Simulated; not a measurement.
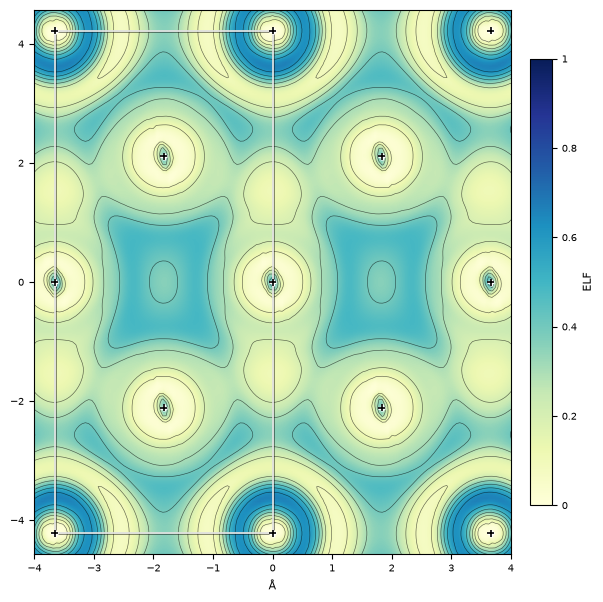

The ELF on a plane through atoms (crosses mark nuclei in the plane).

The calculation used DFT r2SCAN, scalar-relativistic, plane waves, PAW.

Candidates:
A. TiGa3, a = 3.66 Å, b = 3.66 Å, c = 8.45 Å, α = 90.00°, β = 90.00°, γ = 90.00°. Space group I4/mmm; computed pressure about 12 GPa in this cell; computed without spin polarisation.
B. GaN, a = 5.52 Å, b = 3.19 Å, c = 5.52 Å, α = 90.00°, β = 109.47°, γ = 90.00°. Space group Cm; a cell that goes back to a database of computed crystals (as listed there, or changed since), not necessarily the ambient phase; not relaxed (largest force 1.2 eV/Å); computed pressure about −2 GPa in this cell.

### Which candidate gave the map?

Candidate A: TiGa3 on the (100) plane of the conventional cell, which holds Ti and Ga. Ti–Ga (2.79 Å): the ELF is about 0.35 at the midpoint. Ga–Ga (2.79 Å): the ELF is about 0.40 at the midpoint.

Timing: of two timed runs behind this (inputs of 4 atoms), the shorter needed 71 s of wall time and the longer 2.4 min, on 1 to 2 threads of virtual AMD Turin (Zen 5). For example: r2SCAN single point, 71 s on 2 threads. The hosts were shared with other jobs. The program was a development build.
